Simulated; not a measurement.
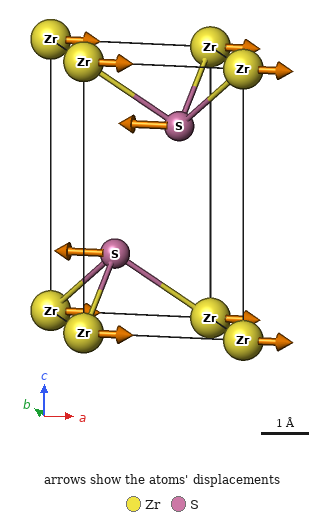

The lowest optical mode of solid ZrS₂, space group P-3m1 (No. 164), at the zone centre. The orange arrows are the displacements of the atoms (eigenvector over the root of the mass), of arbitrary overall length and sign. A ball-and-stick model of the cell of the calculation, seen slightly off an axis.

All numbers below come from an electronic-structure code, DFT PBEsol, scalar-relativistic, plane waves, PAW. Settings: plane-wave cutoff 420 eV; k-point mesh 12 × 12 × 6; occupations fixed; no spin polarisation.

Frequencies are those without the non-analytic (LO–TO) term.

> Is the structure stable against all modes at this point?

Yes: this softest mode has a real frequency, and so have all others here. That speaks for this wave vector alone: the rest of the zone isn't judged here. This is the E_u mode (doubly degenerate; one member of the set is drawn) at 19.7 meV, the lowest optical level, infrared-active by symmetry. The S sublattice moves against the Zr sublattice, along a; the kinetic energy is shared as S 59 %, Zr 41 %. Its infrared intensity is 60 (D/Å)²/amu for the set.

The PBEsol phonon run behind this took 31 min on one thread of Arm Neoverse V1, with a peak memory of 2.8 GiB. Command: `dft run input.yaml --threads 1 --pin off --max-ram 4096MiB --backend cpu --events-out ev --progress --plain --runs-dir out`. The host was shared with other jobs. The program was a development build.
